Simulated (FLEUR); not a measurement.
# H: 7 runs along one coordinate

System: H (I4/mmm, 2 atoms in the cell).
Method: Kohn-Sham DFT of a periodic cell, PBE, all-electron, no spin polarisation (FLEUR MaX-R8.1 (later development tree)).

The 7 runs differ only in the geometry, by an even scaling of the cell at fixed fractional positions. The structure derives from a Materials Project entry.

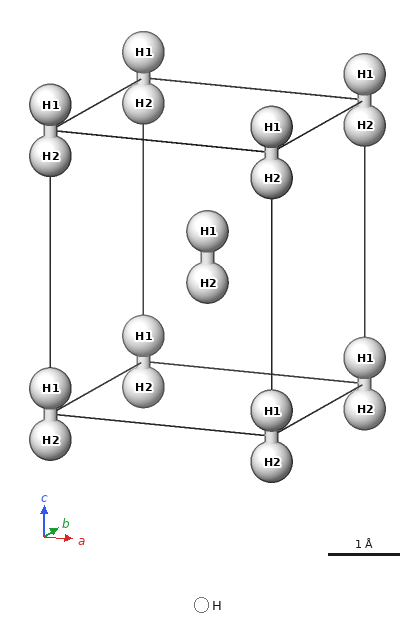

Figure 1. The structure of run 4 (ball-and-stick view of the cell 2 times as large as that of the calculation, set on its symmetry axes, seen slightly off an axis; atoms are numbered from 1 in the order of the input).

**Input of run 4**
```
<?xml version="1.0" encoding="UTF-8" standalone="no"?>
<fleurInput fleurInputVersion="0.39">
   <comment>
      H                                                                                                   
   </comment>
   <calculationSetup>
      <cutoffs Kmax="6.3" Gmax="27" GmaxXC="27" numbands="0"/>
      <scfLoop itmax="60" minDistance="0.00001" maxIterBroyd="15" imix="Anderson" alpha="0.05" precondParam="0.0" spinf="2.0" sdNocoIR="T"/>
      <coreElectrons ctail="T" frcor="F" kcrel="0" coretail_lmax="0"/>
      <xcFunctional name="pbe" relativisticCorrections="F"/>
      <magnetism jspins="1"/>
      <soc l_soc="F" theta="0.0" phi="0.0" spav="F"/>
      <expertModes spex="0" secvar="F"/>
      <geometryOptimization l_f="T" forcealpha="1.0" forcemix="BFGS" epsdisp="0.0005" epsforce="0.0002"/>
      <ldaU l_linMix="F" mixParam="0.05" spinf="1.0"/>
   </calculationSetup>
   <cell>
      <bzIntegration valenceElectrons="2.0" mode="hist" fermiSmearingEnergy="0.00183747">
         <kPointListSelection listName="default-1"/>
         <!-- k-points included here -->
         <xi:include xmlns:xi="http://www.w3.org/2001/XInclude" href="kpts.xml"> </xi:include>
      </bzIntegration>
      <!-- symmetry operations included here -->
      <xi:include xmlns:xi="http://www.w3.org/2001/XInclude" href="sym.xml"> </xi:include>
      <bulkLattice scale="1.0">
         <bravaisMatrix>
            <row-1>   -3.1965368786204147     3.1965368786204147     3.8899520757125989</row-1>
            <row-2>    3.1965368786204147    -3.1965368786204147     3.8899520757125989</row-2>
            <row-3>    3.1965368786204147     3.1965368786204147    -3.8899520757125989</row-3>
         </bravaisMatrix>
      </bulkLattice>
   </cell>
   <atomSpecies>
      <species name="Hydrogen (H)" element="H" atomicNumber="1">
         <mtSphere radius="0.63" gridPoints="217" logIncrement="0.035"/>
         <atomicCutoffs lmax="8" lnonsphr="6"/>
         <electronConfig flipSpins="F">
            <coreConfig></coreConfig>
            <valenceConfig>(1s1/2)</valenceConfig>
            <stateOccupation state="(1s1/2)" spinUp="0.500000" spinDown="0.500000"/>
         </electronConfig>
         <energyParameters s="1" p="2" d="3" f="4"/>
         <lo type="SCLO" l="0" n="1" eDeriv="2"/>
         <lo type="SCLO" l="1" n="2" eDeriv="2"/>
      </species>
   </atomSpecies>
   <atomGroups>
      <atomGroup species="Hydrogen (H)">
         <relPos label="                   1">.0901377100 .0901377100 .0000000000</relPos>
         <relPos label="                   2">-.0901377100 -.0901377100 .0000000000</relPos>
         <force calculate="T" relaxXYZ="TTT"/>
      </atomGroup>
   </atomGroups>
   <output dos="F" band="F" slice="F">
      <checks vchk="F" cdinf="F"/>
      <bandDOS minEnergy="-.5*Htr" maxEnergy="0.5*Htr" sigma="0.015" storeEVData="T"/>
      <vacuumDOS vacdos="F" integ="F" star="F" nstars="0" locx1="0.0" locy1="0.0" locx2="0.0" locy2="0.0" nstm="0" tworkf="0.0"/>
      <unfoldingBand unfoldBand="F" supercellX="1" supercellY="1" supercellZ="1"/>
      <plotting iplot="0" polar="F">
         <plot TwoD="T" vec1="  1.0  0.0  0.0" vec2="  0.0  1.0  0.0" vec3="  0.0  0.0  1.0" zero="  0.0  0.0  0.0" file="plot"/>
      </plotting>
      <chargeDensitySlicing numkpt="0" minEigenval="0.0" maxEigenval="0.0" nnne="0" pallst="F"/>
      <specialOutput eonly="F"/>
      <moessbauerParams electricFieldGradient="T" isomerShift="T" coreHyperfine="T" valenceHyperfine="T"/>
      <magneticCircularDichroism mcd="F" energyLo="-10.0" energyUp="0.0"/>
   </output>
  <!-- We include the file relax.xml here to enable relaxations (see documentation) -->
  <xi:include xmlns:xi="http://www.w3.org/2001/XInclude" href="relax.xml"> <xi:fallback/> </xi:include>
</fleurInput>
```

Command:
```bash
inpgen -f crystal.txt -profile fastHighL; fleur_MPI
```

Lattice vectors (Å) and fractional positions of run 4:
```
  -1.691534    1.691534    2.058474
   1.691534   -1.691534    2.058474
   1.691534    1.691534   -2.058474
H   0.090138  0.090138  0.000000
H   0.909862  0.909862  0.000000
```

Run 2 has the same physical settings and fractional positions; its lattice vectors (Å) are:
```
  -1.668673    1.668673    2.030653
   1.668673   -1.668673    2.030653
   1.668673    1.668673   -2.030653
```

**Results, with one run withheld**

| run | volume per atom (Å³) | free energy per atom, from the lowest run given (meV) | gap on the mesh (eV) |
| --- | --- | --- | --- |
| 1 | 11.073 | 8.09 | 9.11 |
| 2 | 11.309 | ? | ? |
| 3 | 11.544 | 3.31 | 9.06 |
| 4 | 11.780 | 1.76 | 9.04 |
| 5 | 12.015 | 0.71 | 9.02 |
| 6 | 12.251 | 0.12 | 9.00 |
| 7 | 12.487 | 0.00 | 8.98 |

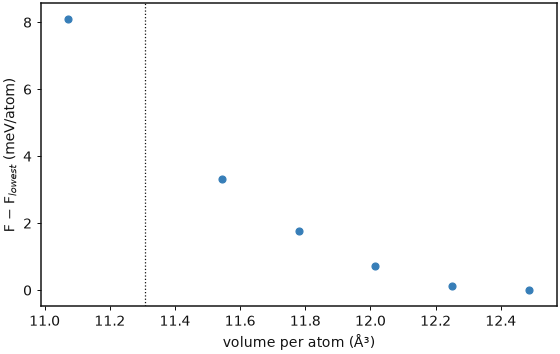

Figure 2. Free energy per atom of the runs given; the dotted line marks run 2.

Estimate the energy of run 2 from the others.

A cubic polynomial in V^(−2/3) (the Birch–Murnaghan form), fitted to the 6 runs given, misses them by at most 0.01 meV per atom. With x = V^(−2/3) − 0.19247 Å⁻², it reads F = 1.426 + 456.25 x + 35260 x² − 1.5195e+05 x³ (meV per atom). At run 2 it gives 5.41 meV per atom, and the run itself gives 5.41. The fit has its minimum at 12.441 Å³ per atom, where V d²F/dV² gives 15.1 GPa. Cell shape and fractional positions are held, so this is the stiffness under even scaling; the relaxed bulk modulus wasn't computed. The gap on the mesh goes, without turning, from 9.11 eV in run 1 to 8.98 eV in run 7; run 2 has 9.09 eV. These are gaps of this functional on this mesh, which can miss the band edges; they aren't the measured gap.

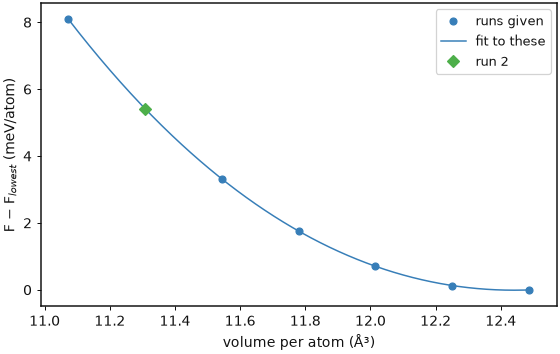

Figure 3. The fit and the withheld run.

**Output (run 2)**
```
Welcome to FLEUR        (www.flapw.de)
      MaX-Release 8.1          (www.max-centre.eu)

 ========== k-point set info ==========
 Selected k-point list: default-1
 k-point list type: mesh
 11 x 11 x 11
 Number of k points: 126

 ------------Calculation Setup---------------------------
 Number of MPI-tasks      :            1
 Number of PE/node        :            1
 Number of OMP-threads    :            1
 Most efficient MPI parallelization for:
           1           2           3           6           7           9          14          18          21          42          63         126
 Additional eigenvalue parallelization possible
 Number of basis functions:          667
 Approximate size of matrices (H+S) per k-point:         0.007 GB
 --------------------------------------------------------
Nuclear radius smaller than smallest radial mesh point for atom type 1 -- skipping its core isomer shift
Nuclear radius smaller than smallest radial mesh point for atom type 1 -- skipping its isomer shift

 Iteration:     1   Distance:      14.50527277 me/bohr^3
Nuclear radius smaller than smallest radial mesh point for atom type 1 -- skipping its core isomer shift
Nuclear radius smaller than smallest radial mesh point for atom type 1 -- skipping its isomer shift

 Iteration:     2   Distance:      13.60946245 me/bohr^3
Nuclear radius smaller than smallest radial mesh point for atom type 1 -- skipping its core isomer shift
Nuclear radius smaller than smallest radial mesh point for atom type 1 -- skipping its isomer shift

 Iteration:     3   Distance:       0.54158242 me/bohr^3
Nuclear radius smaller than smallest radial mesh point for atom type 1 -- skipping its core isomer shift
Nuclear radius smaller than smallest radial mesh point for atom type 1 -- skipping its isomer shift

 Iteration:     4   Distance:       0.43697704 me/bohr^3
Nuclear radius smaller than smallest radial mesh point for atom type 1 -- skipping its core isomer shift
Nuclear radius smaller than smallest radial mesh point for atom type 1 -- skipping its isomer shift

 Iteration:     5   Distance:       0.04031444 me/bohr^3
Nuclear radius smaller than smallest radial mesh point for atom type 1 -- skipping its core isomer shift
Nuclear radius smaller than smallest radial mesh point for atom type 1 -- skipping its isomer shift

 Iteration:     6   Distance:       0.01314970 me/bohr^3
Nuclear radius smaller than smallest radial mesh point for atom type 1 -- skipping its core isomer shift
Nuclear radius smaller than smallest radial mesh point for atom type 1 -- skipping its isomer shift

 Iteration:     7   Distance:       0.00205992 me/bohr^3
Nuclear radius smaller than smallest radial mesh point for atom type 1 -- skipping its core isomer shift
Nuclear radius smaller than smallest radial mesh point for atom type 1 -- skipping its isomer shift

 Iteration:     8   Distance:       0.00060038 me/bohr^3
Nuclear radius smaller than smallest radial mesh point for atom type 1 -- skipping its core isomer shift
Nuclear radius smaller than smallest radial mesh point for atom type 1 -- skipping its isomer shift

 Iteration:     9   Distance:       0.00001527 me/bohr^3
Nuclear radius smaller than smallest radial mesh point for atom type 1 -- skipping its core isomer shift
Nuclear radius smaller than smallest radial mesh point for atom type 1 -- skipping its isomer shift

 Iteration:    10   Distance:       0.00000542 me/bohr^3

 ********************************************************************
 Run finished successfully
 Stop message:
   all done
 ********************************************************************
```

Wall times with 2 atoms in the input: PBE equation of state (6 runs), 1.7 to 2.3 min each; PBE single point, 2.3 min. They ran on one thread of Arm Neoverse V2. The times give a sense of scale, and aren't a controlled comparison. The hosts were shared, so the times are rough.
